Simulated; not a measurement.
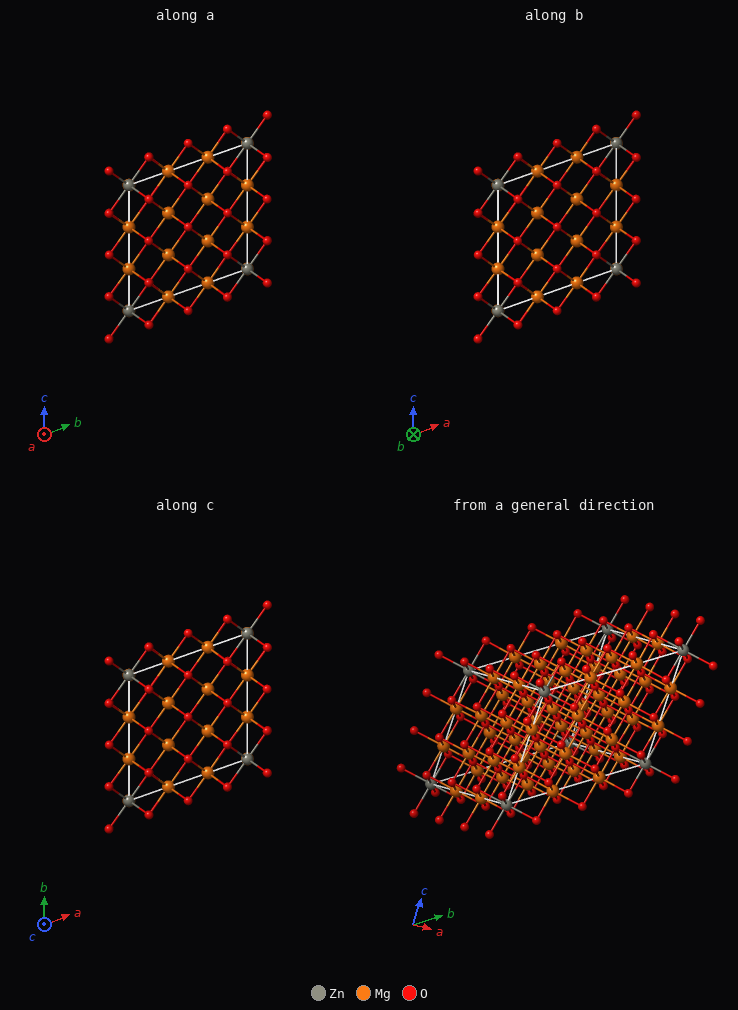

Ball-and-stick representation of a periodic structure, projected along the a axis, along the b axis, along the c axis and from a general direction. The lines enclose the simulation cell; boundary atoms appear with their images. Some atoms of the next cells are drawn as well.

Cell constants: a = 8.564 Å, b = 8.564 Å, c = 8.564 Å, α = 60.00°, β = 60.00°, γ = 60.00°.

The composition is Mg26ZnO27.

Q: Which Bravais lattice does it have?

A: Face-centred cubic.

Q: What surrounds each Zn atom?

A: Each Zn has six O in an octahedral arrangement at about 2.1 Å.

Q: Give the coordination environment of Mg.

A: Six O in an octahedral arrangement at about 2.0 Å.

Q: What is the topology of the bonding, in broad terms?

A: The bonds build a three-dimensional framework.

Starting structure: a structure as deposited in the Crystallography Open Database, repeated into a supercell with a point defect put in. The atoms were relaxed in a fixed cell with DFT, PBE, plane-wave PAW, scalar-relativistic, frozen cores.

At this level of theory the cell isn't at rest (compressed, at 33 GPa), so its distances can differ from those at equilibrium, the more so the softer the solid.

The run behind this (54 atoms in its input) took 24 s of wall time on 4 threads of Intel Xeon 6975P-C (Granite Rapids), with a peak memory of 2.7 GiB. Launch command: `dft run input.yaml --threads 4 --pin off --max-ram 8192MiB --backend cpu --events-out ev --progress --plain --runs-dir out`. The host was shared, and the program was a development build.
